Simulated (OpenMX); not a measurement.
# Energy of BeS along an even scaling of the cell

System: BeS (F-43m, 2 atoms in the cell).
Method: Kohn-Sham DFT of a periodic cell, PBE, OpenMX 2013 PBE set, no spin polarisation (OpenMX 3.8.5).

The 7 runs differ only in the geometry, by an even scaling of the cell at fixed fractional positions. The structure derives from an entry of the Crystallography Open Database.

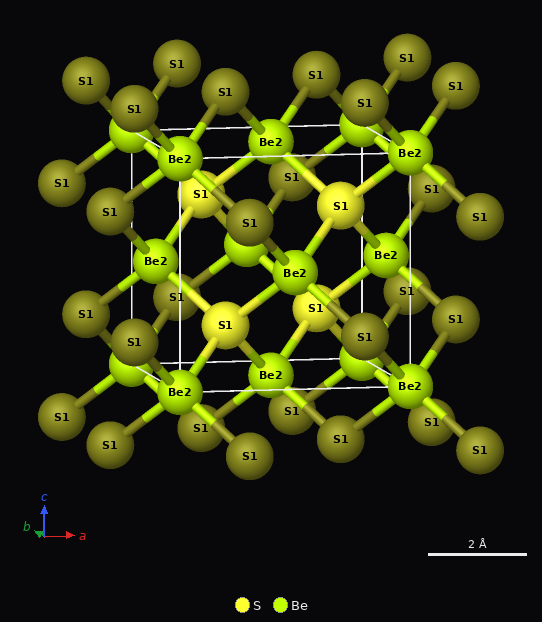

Figure 1. The structure of run 4 (ball-and-stick view of the cell 4 times as large as that of the calculation, set on its symmetry axes, seen slightly off an axis; neighbours outside the cell are drawn fainter; atoms are numbered from 1 in the order of the input). An atom can appear more than once, as a periodic image.

### Input of run 4
```
System.CurrrentDirectory             ./
System.Name                          BeS
DATA.PATH                            ./DFT_DATA13
level.of.stdout                      1
level.of.fileout                     0
Species.Number                       2
<Definition.of.Atomic.Species
  S   S7.0-s2p2d1f1          S_PBE13
  Be  Be7.0-s2p2             Be_PBE13
Definition.of.Atomic.Species>

Atoms.Number                         2
Atoms.SpeciesAndCoordinates.Unit     FRAC
<Atoms.SpeciesAndCoordinates
    1  S     0.7500000000    0.7500000000    0.7500000000   3.000  3.000
    2  Be    0.0000000000    0.0000000000    0.0000000000   1.000  1.000
Atoms.SpeciesAndCoordinates>

Atoms.UnitVectors.Unit               Ang
<Atoms.UnitVectors
     0.0000000000    2.4250000000    2.4250000000
     2.4250000000    0.0000000000    2.4250000000
     2.4250000000    2.4250000000    0.0000000000
Atoms.UnitVectors>

scf.XcType                           GGA-PBE
scf.SpinPolarization                 off
scf.ElectronicTemperature            580.226
scf.energycutoff                     300.0
scf.maxIter                          100
scf.EigenvalueSolver                 band
scf.Kgrid                            9 9 9
scf.Mixing.Type                      rmm-diisk
scf.Init.Mixing.Weight               0.05
scf.Min.Mixing.Weight                0.001
scf.Max.Mixing.Weight                0.3
scf.Mixing.History                   25
scf.Mixing.StartPulay                8
scf.criterion                        1.0e-8
MD.Type                              nomd
```

Command:
```bash
openmx BeS.dat -nt 1 > BeS.std
```

Run 6 has the same physical settings and fractional positions; its lattice vectors (Å) are:
```
   0.000000    2.456912    2.456912
   2.456912    0.000000    2.456912
   2.456912    2.456912    0.000000
```

### Results, with one run withheld

```tsv
run	volume per atom (Å³)	free energy per atom, from the lowest run given (meV)	gap on the mesh (eV)
1	13.405	26.90	3.27
2	13.690	14.13	3.32
3	13.975	5.64	3.37
4	14.261	1.10	3.42
5	14.546	0.00	3.46
6	14.831	?	?
7	15.116	7.08	3.53
```

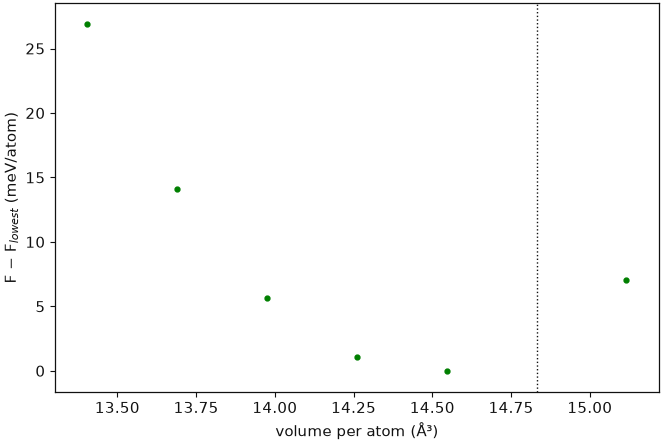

Figure 2. Free energy per atom of the runs given; the dotted line marks run 6.

Fit the runs given and predict run 6.

A cubic polynomial in V^(−2/3) (the Birch–Murnaghan form), fitted to the 6 runs given, misses them by at most 0.03 meV per atom. With x = V^(−2/3) − 0.17096 Å⁻², it reads F = 2.4607 + 1822.3 x + 3.3277e+05 x² + 2.0426e+05 x³ (meV per atom). At run 6 it gives 2.12 meV per atom, and the run itself gives 2.09. The fit has its minimum at 14.494 Å³ per atom, where V d²F/dV² gives 92.1 GPa: the bulk modulus at this level, since symmetry fixes the shape and the positions. The gap on the mesh goes, without turning, from 3.27 eV in run 1 to 3.53 eV in run 7; run 6 has 3.50 eV. These are gaps of this functional on this mesh, which can miss the band edges; they aren't the measured gap.

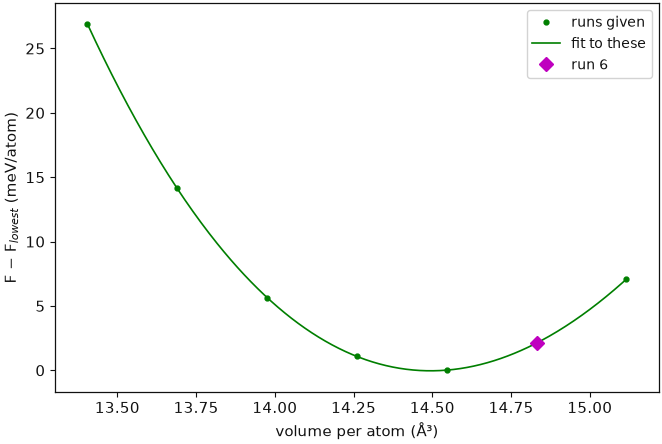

Figure 3. The fit and the withheld run.

### Some lines of the output (run 6)
```
[...]
  Cell_Volume =    200.168194142937 (Bohr^3)
        Total energy (Hartree) at MD = 1
   kloop=0
   kloop=1
   kloop=364
```

Notes: With a small basis of atomic orbitals these values can differ much from converged plane-wave results.

Cost: 7 timed runs behind this (PBE single point; inputs of 2 atoms) needed 74 s to 2.1 min of wall time each (median 84 s), on one thread of AMD EPYC 7R43 (Zen 3) or Intel Xeon Platinum 8259CL (Skylake/Cascade Lake). The hosts were shared with other jobs.
